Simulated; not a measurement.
BN

Input

```
crystal:
  lattice:
    - [2.5539396017, 0.0, 0.0]
    - [-1.2769698009, 2.2117765748, 0.0]
    - [0.0, 0.0, 4.226855]
  atoms:
    - { symbol: B, position: [0.6983243099, 0.3966486197, 0.999724] }
    - { symbol: B, position: [0.3016756901, 0.6033513803, 0.499724] }
    - { symbol: "N", position: [0.6327572742, 0.2655145483, 0.625276] }
    - { symbol: "N", position: [0.3672427258, 0.7344854517, 0.125276] }
basis:
  ecutwfc: 420
kpoints:
  mp_grid: { grid: [12, 12, 6] }
hamiltonian:
  xc: pbe
scf:
  occupations: { method: gaussian, width: 0.05 }
output:
  forces: true
  stress: true
  eigenvalues: true
  write_density: true
  write_potential: true
  elf: true
  volumetric_format: npy
```

Run with:

```sh
dft run input.yaml --threads 2 --pin off --max-ram 5120MiB --backend cpu --events-out ev --progress --plain --runs-dir out
```

Below, planes, directions and counts refer to the conventional cell (a = 2.55 Å, b = 4.42 Å, c = 4.23 Å, α = 90.00°, β = 90.00°, γ = 90.00°).

Space group Cmc2₁; a cell that goes back to a database of computed crystals (as listed there, or changed since), not necessarily the ambient phase; not relaxed (largest force 1.9 eV/Å).

All numbers below come from DFT PBE, scalar-relativistic, plane waves, PAW.

The density is the valence pseudo-density of a PAW calculation; it isn't the true density close to the nuclei.

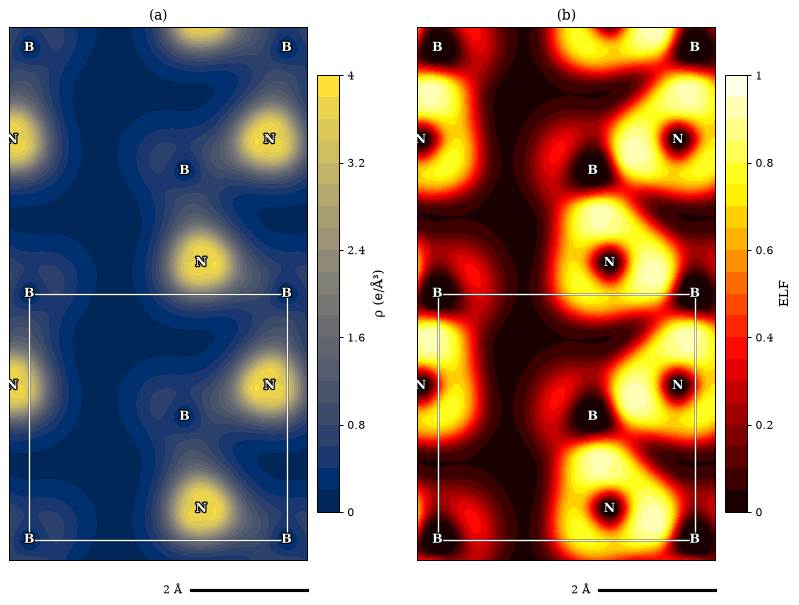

Figure 1. (a) valence electron density; (b) ELF on the (100) plane of the conventional cell.

### Interpret the plot.

- The plane passes through B and N nuclei.
- B–N (1.56 Å): ρ at the midpoint is about 1.4 e/Å³; the ELF peaks at about 0.95 between the atoms: a shared but strongly polarised pair.
- B–N (1.61 Å): ρ is about 1.3 e/Å³ halfway; the ELF peaks at about 0.95 between the atoms; a polar covalent bond.
- Between the atoms the lowest density in this plane is 0.07 e/Å³.

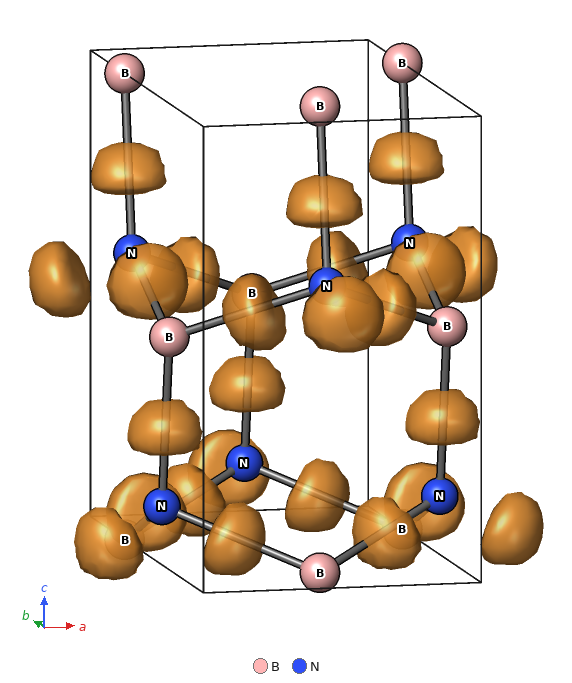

Figure 2. Isosurface of the ELF at 0.85 (orange), seen slightly off an axis. Core shells and regions of very low density are left out. Sticks mark near contacts.

### What do the ELF domains correspond to?

The ELF exceeds this value in 16 regions between bonded B–N atoms (shared pairs), counted in one cell of 8 atoms. Any copies at cell faces, edges or corners count once.

### Metal or insulator at this level of theory?

It is gapped, with a Kohn–Sham gap of 4.9 eV at the computed k-points, an upper bound to the gap of this method.

The PBE single point behind this (4 atoms in its input) took 4.6 s on 2 threads of Intel Xeon Platinum 8259CL (Skylake/Cascade Lake), with a peak memory of 0.4 GiB. The host was shared, and the program was a development build.
